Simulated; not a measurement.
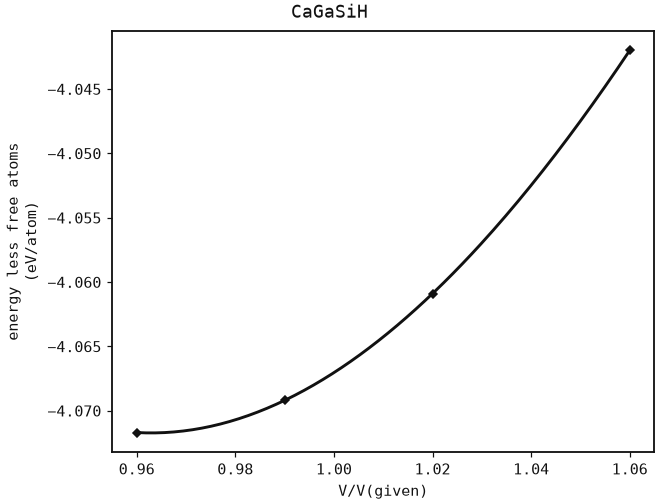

The picture above shows the energy less free atoms against V/V(given) for CaGaSiH, space group P3m1 (No. 156).

The given structure:
```
Ca Ga Si H
1.0
     4.09110    0.00000    0.00000
    -2.04560    3.54300    0.00000
     0.00000    0.00000    4.76280
Ca Ga Si H
1 1 1 1
Direct
  0.33333 0.66667 0.00000
  0.00000 0.00000 0.55680
  0.66667 0.33333 0.43370
  0.00000 0.00000 0.92500
```

Computed with an electronic-structure code: periodic Kohn-Sham DFT of a crystal at fixed atoms, scaled to the stated factor times the given cell, energy less spherical unpolarised free atoms. Level: PBEsol.

```json
{"setting": "method", "value": "all-electron LAPW"}
{"setting": "relativity", "value": "scalar"}
{"setting": "k mesh", "value": "8×8×6"}
{"setting": "occupations", "value": "Fermi–Dirac"}
{"setting": "smearing width", "value": "0.02 eV"}
{"setting": "basis error target", "value": "1 (meV/atom)"}
{"setting": "nucleus", "value": "Gaussian"}
```

V(given) is 17.26 Å³/atom.

### Read off the course of the energy less free atoms.

It rises from −4.0717 eV/atom at V/V(given) 0.96 to −4.0420 eV/atom at 1.06.

Note: small gap, it may come from the mesh; the atomic fractions, and in a volume scan the shape, are frozen while scaling, which makes layered, chain and framework solids too stiff.

Time and hardware: 4 timed runs behind this (inputs of 4 atoms) took 46 to 48 s of wall time each, on one thread of Intel Xeon Platinum 8488C (Sapphire Rapids). Launch command: `dft run input.yaml --threads 1 --pin off --max-ram 4096MiB --backend cpu --events-out ev --progress --plain --runs-dir out`. The hosts were shared, and the program was a development build.
